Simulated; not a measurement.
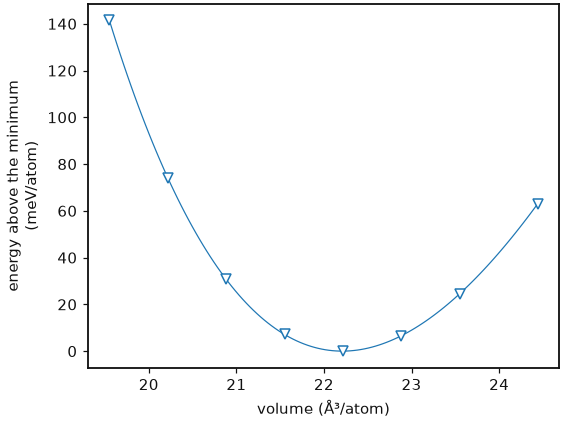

The figure shows the energy above the minimum against volume.

Method: third-order Birch-Murnaghan fit to density functional energies at scaled volumes of the given relaxed cell, shape and atoms relaxed at each volume (as far as symmetry leaves them free); energies count from the fitted minimum; plane waves with PAW datasets, Γ-centred k mesh. Level: PBE, no spin polarisation.

Question: For which of these solids was it computed?
A. Sn₂Ir, Fm-3m (No. 225)
B. TiPd, Pm-3m (No. 221)
C. TaN, P6_3/mmc (No. 194)

Answer: A, Sn₂Ir: energy above the minimum from 0.1 meV/atom to 141.5 meV/atom, V0 22.21 Å³/atom, B0 110 GPa. The others give: TaN, energy above the minimum from 0.0 meV/atom to 199.9 meV/atom, V0 10.9 Å³/atom, B0 325 GPa; TiPd, energy above the minimum from 0.0 meV/atom to 137.0 meV/atom, V0 16.01 Å³/atom, B0 151 GPa.

Run times: 24 of the runs behind this (inputs of 2 to 4 atoms) took 3.5 to 43 s of wall time each (median 7.4 s), on one thread of Arm Neoverse V1. The hosts were shared, and the program was a development build.
